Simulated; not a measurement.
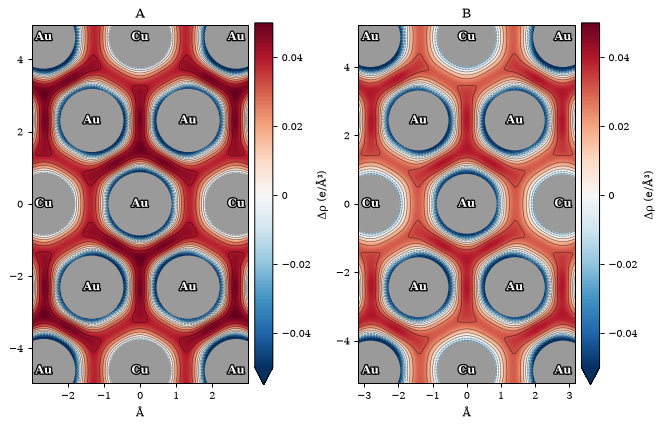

CuAu₃: deformation density on the (111) plane of the conventional cell at two volumes, with the same fractional coordinates and one colour scale. Grey discs cover the cores.

Space group Pm-3m.

Theory: DFT PBE, scalar-relativistic, plane waves, PAW.

How do the two volumes compare, and how does the bonding charge respond?

Answer. B is the larger cell: A has 85 % of the volume of B.
- From B to A, Au–Au goes from 2.81 to 2.67 Å, and Δρ at its midpoint from +0.04 to +0.05 e/Å³.
- From B to A, Au–Cu goes from 2.81 to 2.67 Å, and Δρ at its midpoint from +0.03 to +0.04 e/Å³.
- The pressure is 8 GPa in B and 54 GPa in A.
- The rearranged charge is 0.25 e an atom in B and 0.26 e in A.

Run times: 40 s (base cell) and 44 s (scaled cell), on 1 thread of Arm Neoverse N1, with other jobs on the host.
